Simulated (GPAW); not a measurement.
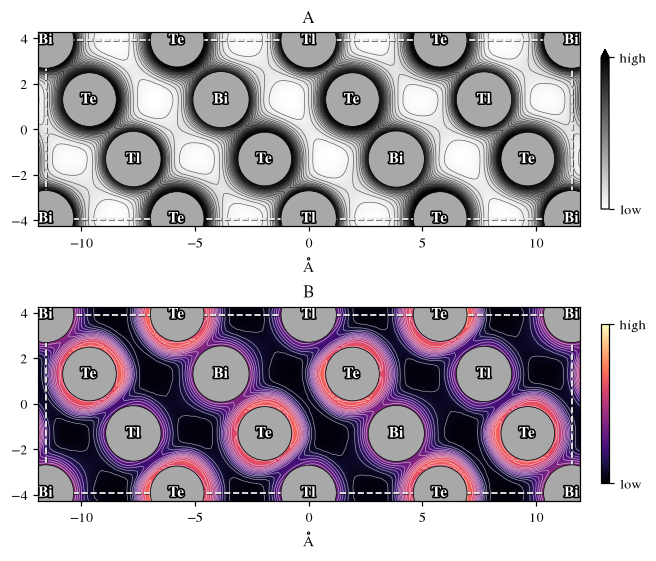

TlBiTe2: 2 fields on the (110) plane of the conventional cell, with unlabelled colour scales. Grey discs cover the atomic cores.

Space group R-3m; not relaxed (largest force 0.8 eV/Å); computed pressure about −2 GPa in this cell.

The calculation used GPAW, Kohn-Sham DFT of a periodic cell, PBEsol, PAW data sets made by gpaw-setup for the functional.

Input

```
from ase import Atoms
from ase.dft.bandgap import bandgap
from ase.io import write
from ase.units import Bohr, GPa
from gpaw import GPAW, PW, setup_paths
from gpaw.elf import elf_from_dft_calculation

setup_paths.insert(0, '.')

atoms = Atoms(['Bi', 'Tl', 'Te', 'Te'],
              cell=[[2.2633308437, 1.3067346719, 7.7058774315],
                    [-2.2633308437, 1.3067346719, 7.7058774315],
                    [0.0, -2.6134693437, 7.7058774315]],
              scaled_positions=[[0.5, 0.5, 0.5],
                                [0.0, 0.0, 0.0],
                                [0.25, 0.25, 0.25],
                                [0.75, 0.75, 0.75]],
              pbc=True)

calc = GPAW(mode=PW(600),
            xc='PBEsol',
            kpts={'size': (7, 7, 7), 'gamma': True},
            occupations={'name': 'fermi-dirac', 'width': 0.05},
            nbands=33,
            convergence={'density': 1e-05, 'energy': 1e-05},
            maxiter=150,
            txt='gpaw.txt')
atoms.calc = calc
energy = atoms.get_potential_energy()
forces = atoms.get_forces()
stress = atoms.get_stress()
calc.write('gs.gpw')
write('result.traj', atoms)
print(f'Energy: {energy:.6f} eV')
print('Forces (eV/A):')
print(forces.round(4))
print('Stress (GPa):', (stress / GPa).round(3))
print('Fermi level:', round(calc.get_fermi_level(), 4), 'eV')
print(f'Gap: {bandgap(calc)[0]:.4f} eV, direct: {bandgap(calc, direct=True)[0]:.4f} eV')

# fields on the real-space grid
write('density.cube', atoms, data=calc.get_pseudo_density() * Bohr**3)
write('potential.cube', atoms, data=calc.get_electrostatic_potential())
write('elf.cube', atoms, data=elf_from_dft_calculation(calc).data)
```

Command:

```sh
gpaw-setup -f PBEsol Bi Te Tl
OMP_NUM_THREADS=1 python run.py
```

Below, planes, directions and counts refer to the conventional cell (a = 4.53 Å, b = 4.53 Å, c = 23.12 Å, α = 90.00°, β = 90.00°, γ = 120.00°).

Match the panels to the quantities (electron localisation function and valence pseudo-density).

Answer. Panel A: valence pseudo-density. Panel B: electron localisation function. From the grid: Bi–Te (3.25 Å): ρ at the midpoint is about 0.21 e/Å³; the ELF peaks at about 0.65 in the valence shell of Te, 1.3 Å from its nucleus, and is about 0.45 at the midpoint. Tl–Te (3.25 Å): the density is about 0.18 e/Å³ at the midpoint; the ELF peaks at about 0.60 in the valence shell of Te, 1.3 Å from its nucleus, and drops to about 0.20 between the two atoms.

Timing: the PBEsol single point behind this (4 atoms in its input) needed 5.7 min of wall time on one thread of Arm Neoverse V2. The host was shared with other jobs, which can slow a run.
